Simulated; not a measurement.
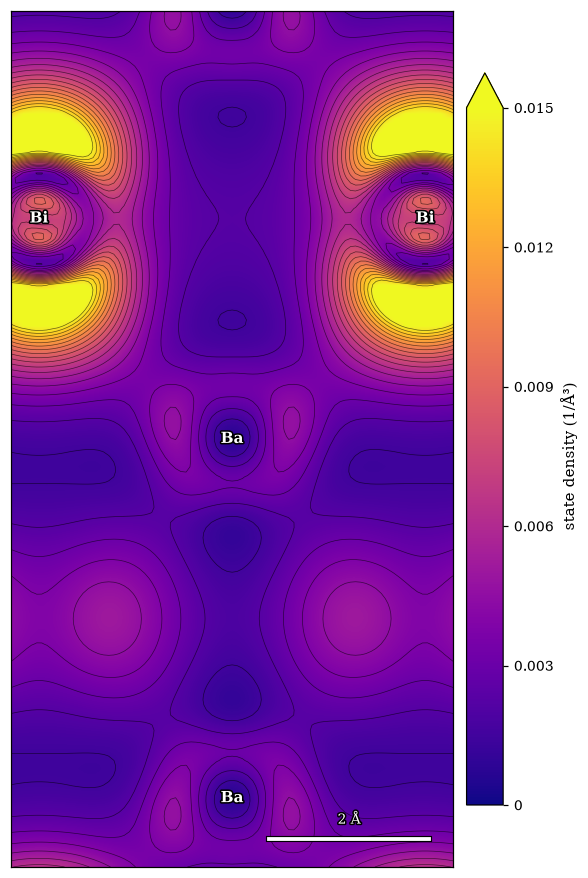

Figure 1: Ba2Bi3. Density of the Kohn–Sham states from −1.2 to 0.0 eV about the Fermi level (the filled states just under the Fermi level), scaled to one electron a cell: a map on the (010) plane of the conventional cell.

Space group Immm. Spin-orbit coupling, left out here, splits and shifts the levels of such heavy elements, by tenths of an eV up to several eV.

The calculation used DFT PBE, scalar-relativistic, plane waves, PAW.

In a PAW calculation such maps are meaningful between the atoms, not at the nuclei.

Describe these states.

Projected on a minimal set of atomic orbitals (Löwdin), they are Bi 6p (95 %). In space (atomic cells sized by Bader volumes) the density divides as Bi about 80 % and Ba about 20 %.

Timing: of two timed runs behind this (inputs of 5 atoms), the shorter needed 51 s of wall time and the longer 67 s, on 2 threads of Arm Neoverse N1. The hosts were shared, so the times are rough. The program was a development build.
